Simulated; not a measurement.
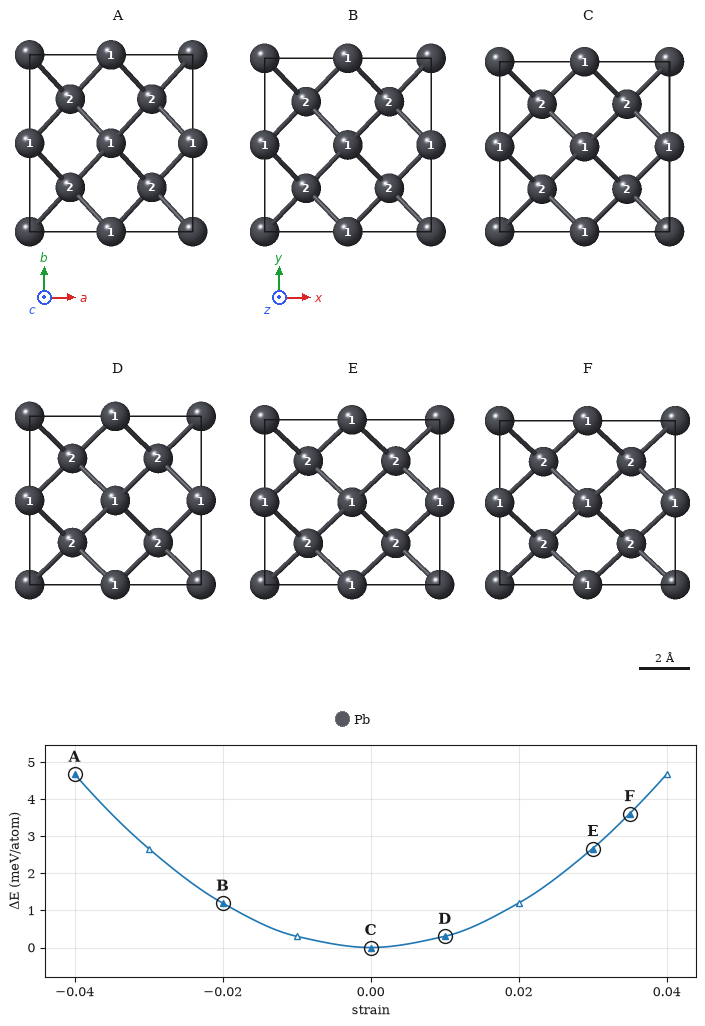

A crystal of Pb (Fd-3m): the cell is strained along x and oppositely along y, with the atoms kept at their fractional coordinates. x, y and z are the Cartesian axes of the input. The lettered frames are marked on the plot. Hollow markers are points alike by symmetry, not computed again. A ball-and-stick model of the conventional cell (4 times the calculation's cell), seen along the c axis. Lengths and directions refer to the drawn axes.

Method: DFT LDA, scalar-relativistic, plane waves, PAW. (plane-wave cutoff 420 eV; k-point mesh 12 × 12 × 12; occupations gaussian; smearing width 0.15 eV; no spin polarisation). Energies (free energies at the smearing named) are counted from the cell as listed in its source, which wasn't relaxed.

Describe the profile.

The lowest computed point lies at the strain 0.00 (0.00 meV/atom). The end points stand at 4.68 meV/atom (−0.04) and 4.68 meV/atom (0.04). The unrelaxed reference is under a pressure of −0.7 GPa. The distortion takes the space group from Fd-3m to Fddd. At the strain −0.04 the cell of the drawing goes a 6.878 → 6.603 Å, b 6.878 → 7.153 Å.

Run times: 6 of the runs behind this (LDA single point; inputs of 2 atoms) needed 7.9 to 30 s of wall time each (median 26 s), on one thread (processor not recorded). Launch command: `dft run input.yaml --threads 1 --pin off --max-ram 1228MiB --backend cpu --events-out ev --progress --plain --runs-dir out`. The program was a development build.
